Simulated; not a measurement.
Input of the run:

```
crystal:
  lattice:
    - [2.8400536826, 1.6397057581, 2.3314328437]
    - [-2.8400536826, 1.6397057581, 2.3314328437]
    - [0.0, -3.2794115163, 2.3314328437]
  atoms:
    - { symbol: Ba, position: [0.0027851063, 0.0027851063, 0.0027851063] }
    - { symbol: Ti, position: [0.516247849, 0.516247849, 0.516247849] }
    - { symbol: O, position: [0.4897536543, 0.4897536543, 0.9801597361] }
    - { symbol: O, position: [0.4897536543, 0.9801597361, 0.4897536543] }
    - { symbol: O, position: [0.9801597361, 0.4897536543, 0.4897536543] }
basis:
  ecutwfc: 500
kpoints:
  mp_grid: { grid: [6, 6, 6] }
  band_path:
    path:
      - [[0.0, 0.0, 0.0], [0.5, 0.5, 0.5], [0.50357577, 0.49642423, 0.5]]
      - [[0.5, -0.49642423, 0.49642423], [0.5, 0.0, 0.0], [0.0, 0.0, 0.0], [0.49821211, -0.49821211, 0.0]]
      - [[0.50178789, 0.0, 0.49821211], [0.5, 0.0, 0.5], [0.0, 0.0, 0.0]]
    npoints: 14
hamiltonian:
  xc: r2scan
scf:
  occupations: { method: gaussian, width: 0.02 }
  n_extra_bands: 12
output:
  forces: true
  stress: true
  eigenvalues: true
  populations: true
  dos: { projected: true, de: 0.02, nscf_kmesh: { grid: [9, 9, 9] } }
  bader: true
```

Run as:
```bash
dft run input.yaml --threads 1 --pin off --max-ram 2560MiB --backend cpu --events-out ev --progress --plain --runs-dir out
```

What will the band structure and density of states look like? The path is Γ–T–H2|H0–L–Γ–S0|S2–F–Γ.

A semiconductor. The gap along this path is 2.87 eV and indirect, from the valence-band top at T to the conduction-band bottom at Γ; the smallest direct gap is 3.25 eV, between Γ and S0. The top valence level at T is a single band, not degenerate (spin aside). The next level lies only 0.02 eV lower. The top valence band spans 0.8 eV and the lowest conduction band 1.8 eV. The direct gaps are 3.29 eV at Γ, 4.67 eV at T and 3.86 eV at L.

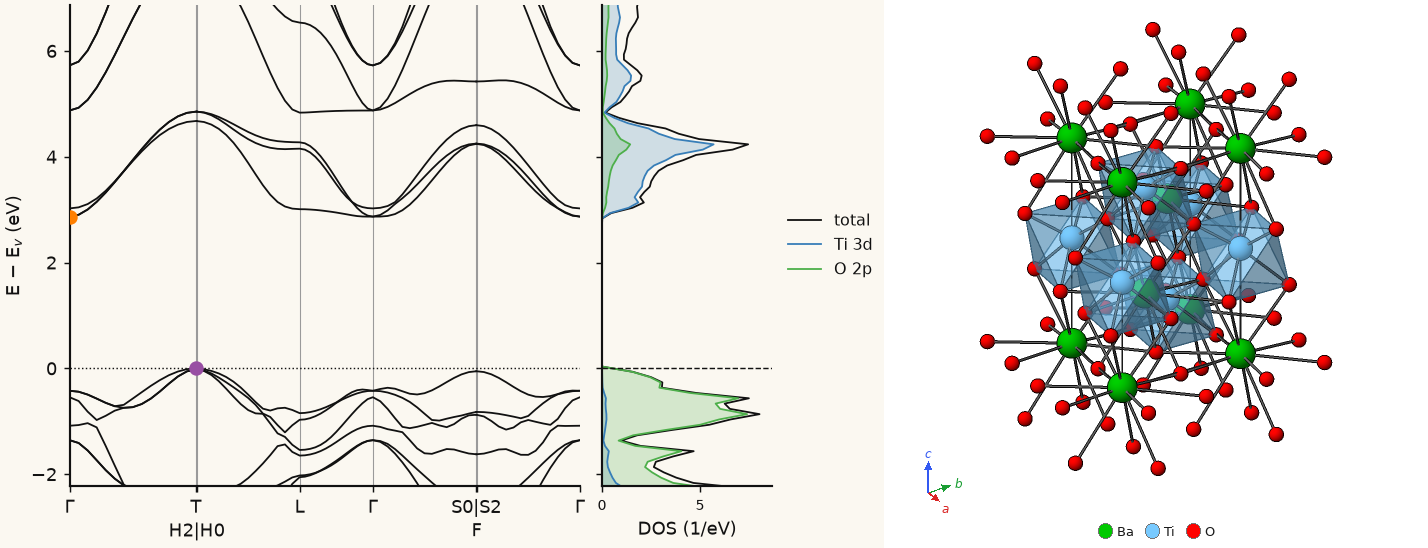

Band structure and density of states, beside the structure. Energies are counted from the top of the valence band. The partial curves are projected on Löwdin-orthogonalised atomic shells.

Cost: a run of the r2SCAN single point behind this (5 atoms in its input) took 1.7 min of wall time on one thread of AMD EPYC 7R43 (Zen 3), with a peak memory of 0.56 GiB. The host was shared, and the program was a development build.
